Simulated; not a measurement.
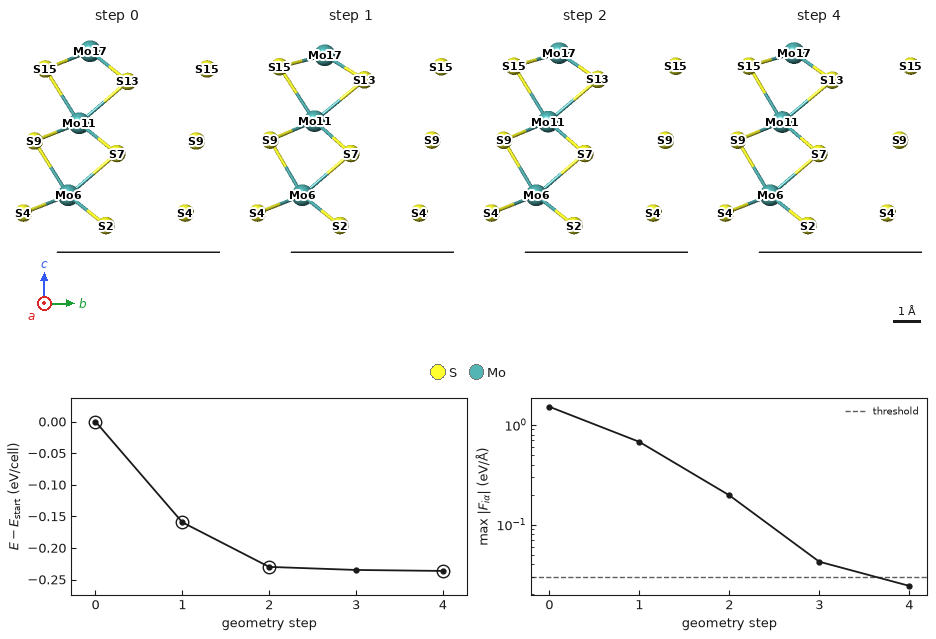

Frames of a constrained relaxation of a slab of composition MoS$_{2}$ (cut from the R3m phase), marked on the history of the run. The picture is a ball-and-stick view of the cell of the calculation, outlined in the plane, without the vacuum, seen along the a axis.

Case: clean slab, lower half held. The slab is the (1 0 1) face of MoS2. 8 atoms are held fixed.

Level of theory: DFT PBE+D3(BJ), scalar-relativistic, plane waves, PAW.

Input file:
```yaml
crystal:
  lattice:
    - [6.3058975141, 0.0, 0.0]
    - [-1.5764743785, 6.0652168782, 0.0]
    - [0.0, 0.0, 23.5338573225]
  atoms:
    - { symbol: S, position: [0.5749986387, 0.2999945549, 0.3611817597] }
    - { symbol: S, position: [0.0749986387, 0.2999945549, 0.3611817597] }
    - { symbol: S, position: [0.4475580207, 0.7902320827, 0.3811227626] }
    - { symbol: S, position: [0.9475580207, 0.7902320827, 0.3811227626] }
    - { symbol: Mo, position: [0.2668770084, 0.0675080335, 0.4093944442] }
    - { symbol: Mo, position: [0.7668770084, 0.0675080335, 0.4093944442] }
    - { symbol: S, position: [0.8418883091, 0.3675532362, 0.4758936577] }
    - { symbol: S, position: [0.3418883091, 0.3675532362, 0.4758936577] }
    - { symbol: S, position: [0.714447691, 0.857790764, 0.4958346606] }
    - { symbol: S, position: [0.214447691, 0.857790764, 0.4958346606] }
    - { symbol: Mo, position: [0.5337666787, 0.1350667148, 0.5241063423] }
    - { symbol: Mo, position: [0.0337666787, 0.1350667148, 0.5241063423] }
    - { symbol: S, position: [0.1087779794, 0.4351119176, 0.5906055558] }
    - { symbol: S, position: [0.6087779794, 0.4351119176, 0.5906055558] }
    - { symbol: S, position: [0.9813373613, 0.9253494453, 0.6105465587] }
    - { symbol: S, position: [0.4813373613, 0.9253494453, 0.6105465587] }
    - { symbol: Mo, position: [0.800656349, 0.2026253961, 0.6388182403] }
    - { symbol: Mo, position: [0.300656349, 0.2026253961, 0.6388182403] }
basis:
  ecutwfc: 420
kpoints:
  mp_grid: { grid: [5, 5, 1] }
hamiltonian:
  xc: pbe
  dispersion: d3bj
scf:
  occupations: { method: gaussian, width: 0.05 }
output:
  forces: true
  eigenvalues: true
  write_density: true
  write_potential: true
  elf: true
  volumetric_format: npy
relax:
  adjacent_minimum: "off"
  f_tol: 0.03
  max_steps: 70
  constraints: [{ sites: [0, 1, 2, 3, 4, 5, 6, 7] }]
efield:
  axis: 3
  dipole_correction: true
  ramp_width: 0.04
```

Launched with:
```bash
dft run input.yaml --threads 4 --pin off --max-ram 10240MiB --backend cpu --events-out ev --progress --plain --runs-dir out
```

**Describe the path.**

Over 4 geometry steps the energy falls by 0.236 eV per cell of the calculation. Largest force component left free by the constraints: 1.5 eV/Å at the start, 0.024 eV/Å at the end. The largest moves, 0.13 Å, are those of S15 and S16. S16 goes at 30° to the normal (+c side). By element the largest moves are S 0.13 Å, Mo 0.10 Å. The lattice vectors keep their values. Among the contacts that change: Mo11–Mo17 3.153 → 3.059 Å, Mo11–S14 2.400 → 2.444 Å, S13–Mo17 2.400 → 2.358 Å. Among the angles between lasting bonds that change: S13–Mo17–S16 135.4° → 142.3°, Mo12–S15–Mo17 82.2° → 79.2°, S13–Mo17–S15 81.3° → 84.2°. From step 0 to 1: Mo atoms move most (0.16 Å), energy −0.159 eV per cell of the calculation. From step 1 to 2: Mo atoms move most (0.08 Å), energy −70.6 meV per cell of the calculation. From step 2 to 4: S atoms move most (0.04 Å), energy −6.4 meV per cell of the calculation.

A run of the PBE+D3(BJ) relaxation behind this (18 atoms in its input) needed 3.8 min (wall time) on 4 threads of Arm Neoverse V1, with a peak memory of 2.3 GiB. The host was shared, so the time is rough. The program was a development build.
